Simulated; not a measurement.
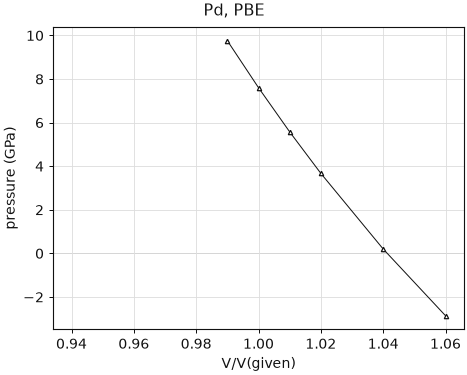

The figure shows the pressure against V/V(given) for Pd, space group Fm-3m (No. 225).

Cell as given: a = 2.751 Å, b = 2.751 Å, c = 2.751 Å, α = 60.00°, β = 60.00°, γ = 60.00°; 1 atom.

How it was computed, with an electronic-structure code: periodic Kohn-Sham DFT of a crystal at fixed atoms, scaled to the stated factor times the given cell; pressure positive in compression. Level: PBE.

| setting | value |
| --- | --- |
| method | frozen-core PAW |
| relativity | scalar |
| k mesh | 18×18×18 |
| occupations | Fermi–Dirac |
| smearing width | 0.05 eV |
| wave cutoff | 420 eV |
| PAW set | soft_2 |

V(given) is 14.71 Å³/atom.

The points at V/V(given) 0.94, 0.96 and 0.98 are left out of the plot. What values does the calculation give there?

```tsv
V/V(given)	pressure (GPa)
0.94	22.8
0.96	17.1
0.98	12.1
```

Run times: 9 timed runs behind this took 2 to 5 s of wall time each (median 2.3 s), on one thread of Intel Xeon Platinum 8488C (Sapphire Rapids). The hosts were shared, and the program was a development build.
